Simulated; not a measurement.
A series of calculations on TaRu

Part 1: Relaxation

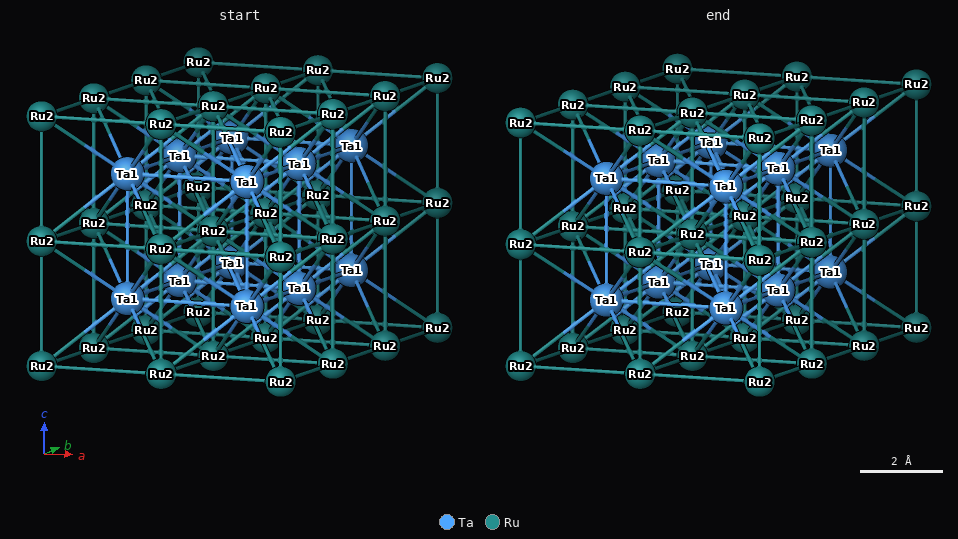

The structure of solid TaRu (set up in P4/mmm) before (left) and after (right) a relaxation, at one scale.

A ball-and-stick model of the cell of the calculation, repeated 2 × 3 × 2 with one cell outlined, seen slightly off an axis.

Case: biaxial strain in the a-b plane of +2.0 %; c and atoms relaxed.

Level of theory: DFT r2SCAN, scalar-relativistic, plane waves, PAW.

The input:
```yaml
crystal:
  lattice:
    - [3.2179602965, 0.0, 0.0]
    - [0.0, 3.2179602965, 0.0]
    - [0.0, 0.0, 3.1170046794]
  atoms:
    - { symbol: Ta, position: [0.5, 0.5, 0.5] }
    - { symbol: Ru, position: [0.0, 0.0, 0.0] }
basis:
  ecutwfc: 500
kpoints:
  mp_grid: { grid: [16, 16, 16] }
hamiltonian:
  xc: r2scan
scf:
  occupations: { method: gaussian, width: 0.1 }
output:
  forces: true
  stress: true
  eigenvalues: true
relax:
  adjacent_minimum: "off"
  f_tol: 0.008
  max_steps: 40
  cell: { stress_tol: 0.015, fix: [a, b, gamma] }
```

Launched with:
```bash
dft run input.yaml --threads 1 --pin off --max-ram 2560MiB --backend cpu --events-out ev --progress --plain --runs-dir out
```

What changed between the two?

Answer. No atom moves by more than 0.005 Å relative to the cell. The volume changes by −2.5 %, with a = b unchanged at 3.218 Å, c 3.117 → 3.038 Å (−2.5 %). Some distances before and after: Ru2–Ru2 3.117 → 3.038 Å, Ta1–Ta1 3.117 → 3.038 Å, Ta1–Ru2 2.758 → 2.736 Å. The space group stays P4/mmm (No. 123). Over 4 accepted moves (7 points after the start) the energy falls by 12.3 meV per atom. All forces vanish by symmetry, so only the cell relaxes. The pressure goes from −6.95 to −0.29 GPa. The line search rejected the trial step at point 1 of the run, counted from 0. At 2 points the geometry stayed and the basis and grid were re-selected for the new cell (energy shift of 0.2 meV per atom at most each time).

Part 2: Relaxation

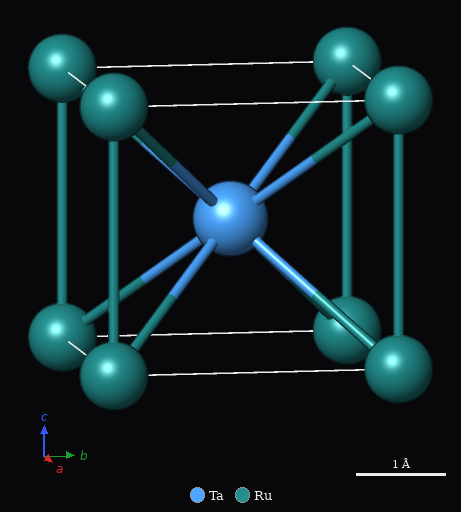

Starting structure of solid TaRu (set up in P4/mmm). Style: ball-and-stick. Shown: the cell of the calculation, slightly off an axis.

Case: biaxial strain in the a-b plane of +4.0 %; c and atoms relaxed.

These are results of an electronic-structure code, DFT r2SCAN, scalar-relativistic, plane waves, PAW, not measurements.

The input:
```yaml
crystal:
  lattice:
    - [3.2810575572, 0.0, 0.0]
    - [0.0, 3.2810575572, 0.0]
    - [0.0, 0.0, 3.079146323]
  atoms:
    - { symbol: Ta, position: [0.5, 0.5, 0.5] }
    - { symbol: Ru, position: [0.0, 0.0, 0.0] }
basis:
  ecutwfc: 500
kpoints:
  mp_grid: { grid: [16, 16, 16] }
hamiltonian:
  xc: r2scan
scf:
  occupations: { method: gaussian, width: 0.1 }
output:
  forces: true
  stress: true
  eigenvalues: true
relax:
  adjacent_minimum: "off"
  f_tol: 0.008
  max_steps: 40
  cell: { stress_tol: 0.015, fix: [a, b, gamma] }
```

Launched with:
```bash
dft run input.yaml --threads 1 --pin off --max-ram 2560MiB --backend cpu --events-out ev --progress --plain --runs-dir out
```

> Predict the outcome.

Over 4 accepted moves (6 points after the start) the energy falls by 39.1 meV per cell of the calculation. All forces vanish by symmetry, so only the cell relaxes. The pressure goes from −12.79 to −5.47 GPa. At 2 points the geometry stayed and the basis and grid were re-selected for the new cell (energy shift of 0.5 meV per cell of the calculation at most each time). No atom moves by more than 0.005 Å relative to the cell. The drawn cell changes as follows: a = b unchanged at 3.281 Å, c 3.079 → 2.985 Å (−3.0 %); the volume changes by −3.0 %. Some distances before and after: Ru2–Ru2 3.079 → 2.985 Å, Ta1–Ta1 3.079 → 2.985 Å, Ta1–Ru2 2.784 → 2.759 Å. The space group stays P4/mmm (No. 123).

After the run, drawn alike:

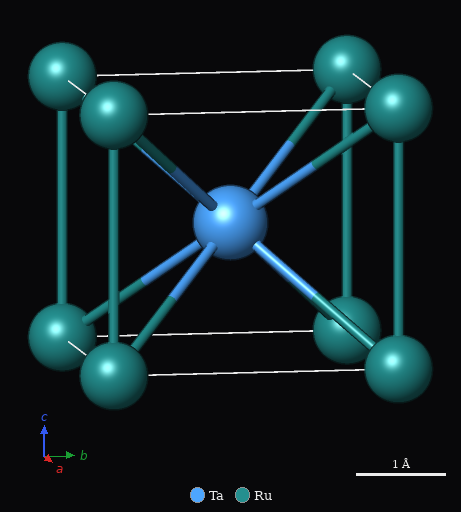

Part 3: A change

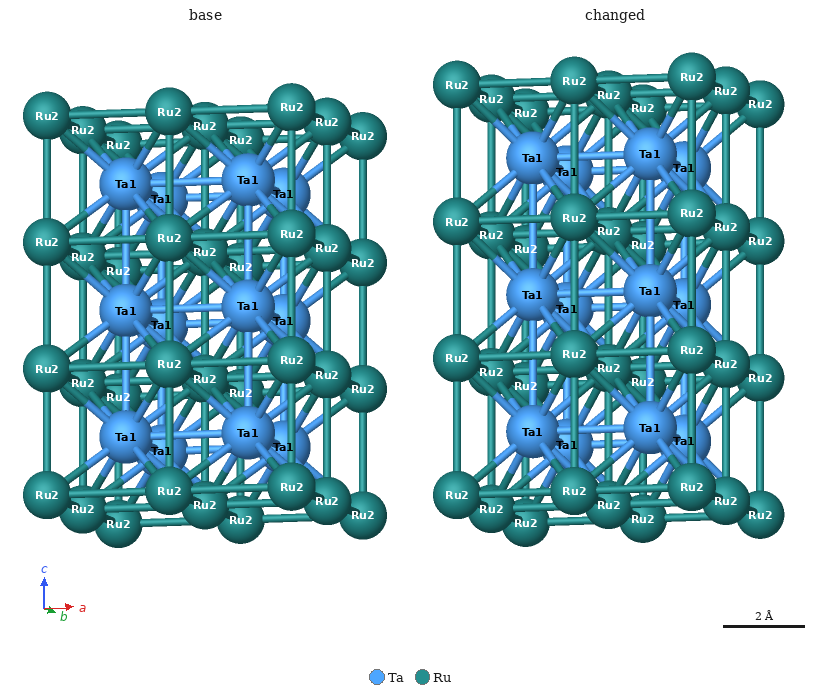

Left: crystalline TaRu (set up in Pm-3m). Right: the same structure after one change, at the same scale. A ball-and-stick model of the cell of the calculation, repeated 2 × 2 × 3 with one cell outlined, seen from a free direction.

These are results of DFT r2SCAN, scalar-relativistic, plane waves, PAW, not measurements. Settings: plane-wave cutoff 500 eV; k-point mesh 16 × 16 × 16; occupations gaussian; smearing width 0.1 eV; no spin polarisation.

**What distinguishes the right structure from the left one?**

Biaxial strain in the a–b plane, −4.0 %, is applied. The c axis and the atoms are relaxed.

**And its effect?**

It lowers the energy by 37.1 meV per atom. Pressure: −0.1 GPa before, 1.3 GPa after. The principal stresses (compression positive) are 0.0 GPa along c and 1.9 GPa across it. Cell: a = b 3.155 → 3.029 Å (−4.0 %), c 3.155 → 3.413 Å (+8.2 %). Volume −0.3 %. The atoms keep their places relative to the cell (all moves are under 0.005 Å). Some distances before and after: Ta–Ta 3.155 → 3.029 to 3.413 Å, Ru–Ru 3.155 → 3.029 to 3.413 Å, Ru–Ta 2.732 → 2.738 Å. The space group (tolerance 0.01 Å) goes from Pm-3m (No. 221) to P4/mmm (No. 123).

Part 4: Series

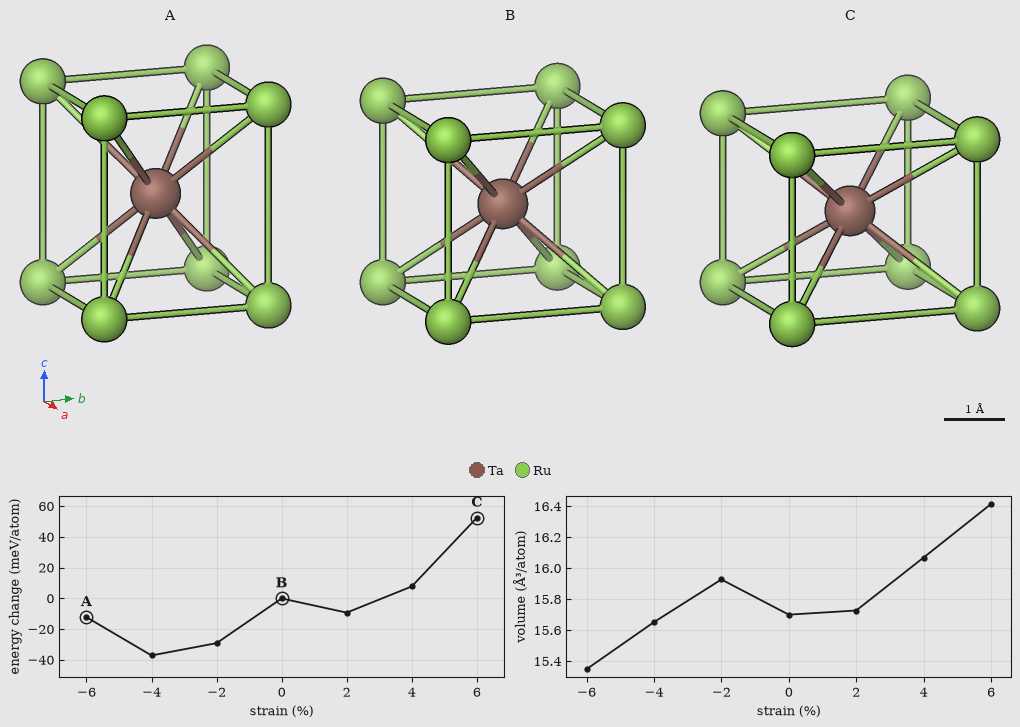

Members of a series of calculations on a crystal of TaRu (set up in Pm-3m), marked on the first curve. A ball-and-stick model of the cell of the calculation, seen slightly off an axis.

These are results of DFT r2SCAN, scalar-relativistic, plane waves, PAW, not measurements. Set-up: plane-wave cutoff 500 eV; k-point mesh 16 × 16 × 16; occupations gaussian; smearing width 0.1 eV; no spin polarisation.

Which kind of strain is it, and how does the structure respond?

Answer. Biaxial strain in the a–b plane, c and atoms relaxed. A (strain −6.0 %): energy change −12.2 meV/atom, volume 15.35 Å³ per atom. B (strain 0.0 %): energy change 0.0 meV/atom, volume 15.70 Å³ per atom. C (strain 6.0 %): energy change 52.5 meV/atom, volume 16.42 Å³ per atom. The rest compares A with C. Cell: a = b 2.966 → 3.344 Å (+12.8 %), c 3.490 → 2.936 Å (−15.9 %). Volume +7.0 %. Among the bonded contacts that change: Ta–Ta 3.490 → 2.936 Å, Ru–Ru 3.490 → 2.936 Å, Ta–Ta 2.966 → 3.344 Å.

Wall time of the runs with 2 atoms in the input, where recorded: r2SCAN single point, 6.3 s; r2SCAN cell relaxation (6 runs), 90 s to 1.8 min each. They ran on one thread of Intel Xeon 6975P-C (Granite Rapids). The times give a sense of scale, and aren't a controlled comparison. The hosts were shared, and the program was a development build.
